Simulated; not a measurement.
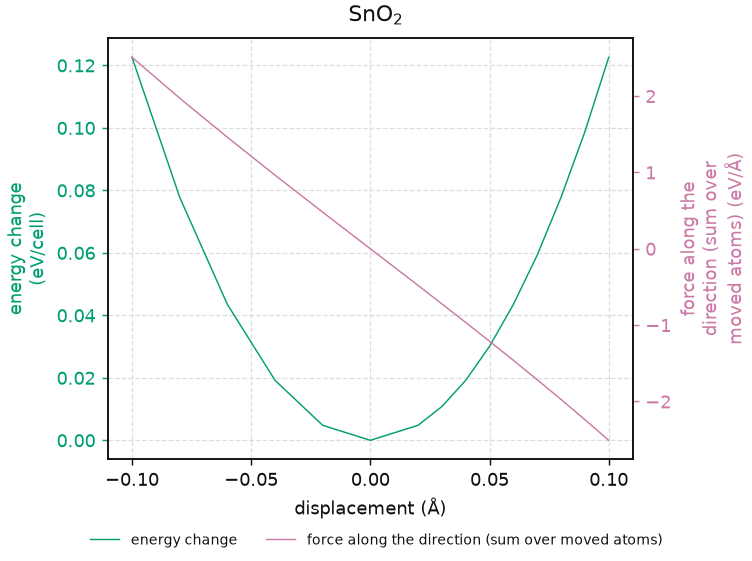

Method: one atom of a crystal moved along a line, all else fixed, by plane-wave density functional theory with PAW datasets, free energies less that of the undisturbed cell; scalar-relativistic. Level: LDA, no spin polarisation.

| setting | value |
| --- | --- |
| wave cutoff | 420 eV |
| k mesh | 6×6×8 |
| occupations | Gaussian |
| smearing width | 0.05 eV |
| k shift | (0, 0, 0) (mesh steps) |
| start | relaxed |
| moved atom | 1 |
| direction | (0.7057, −0.7085, 0) (Cartesian unit vector) |

Starting cell:
```yaml
crystal:
  lattice:
    - [4.72127, 0.00000, 0.00000]
    - [0.00000, 4.72425, 0.00000]
    - [0.00000, 0.00000, 3.19002]
  atoms:
    - { symbol: Sn, position: [0.50000, 0.50000, 0.50000] }
    - { symbol: Sn, position: [0.00000, 0.00000, 0.00000] }
    - { symbol: O, position: [0.30557, 0.30657, 0.00000] }
    - { symbol: O, position: [0.80557, 0.19343, 0.50000] }
    - { symbol: O, position: [0.19443, 0.80657, 0.50000] }
    - { symbol: O, position: [0.69443, 0.69343, 0.00000] }
```

Figure. Energy change and force along the direction (sum over moved atoms) against displacement for SnO₂, space group P4_2/mnm (No. 136).

The points at displacement −0.08, −0.04, 0.02, 0.06 and 0.1 follow from computed ones by symmetry.

The energy rises on both sides of the starting structure, which is therefore the lowest of these points. The energy change is 0.1226 eV/cell at displacement −0.10 Å and 0.1226 eV/cell at 0.10 Å; the lowest computed point is at displacement 0.00 Å (0.0000 eV/cell), in a single well. The force along the direction (sum over moved atoms) falls from 2.51 eV/Å at displacement −0.10 Å to −2.51 eV/Å at 0.10 Å, and changes sign near 0.00 Å. The harmonic force constant k (E = k x²/2 near the start) is 23.9 eV/Å².

Time and hardware: 10 of the runs behind this (LDA single point; inputs of 6 atoms) took 20 to 38 s of wall time each (median 37 s), on one thread of Intel Xeon at 2.5 GHz (Skylake/Cascade Lake). Launch command: `dft run input.yaml --threads 1 --pin off --max-ram 2560MiB --backend cpu --events-out ev --progress --plain --runs-dir out`. The hosts were shared with other jobs. The program was a development build.
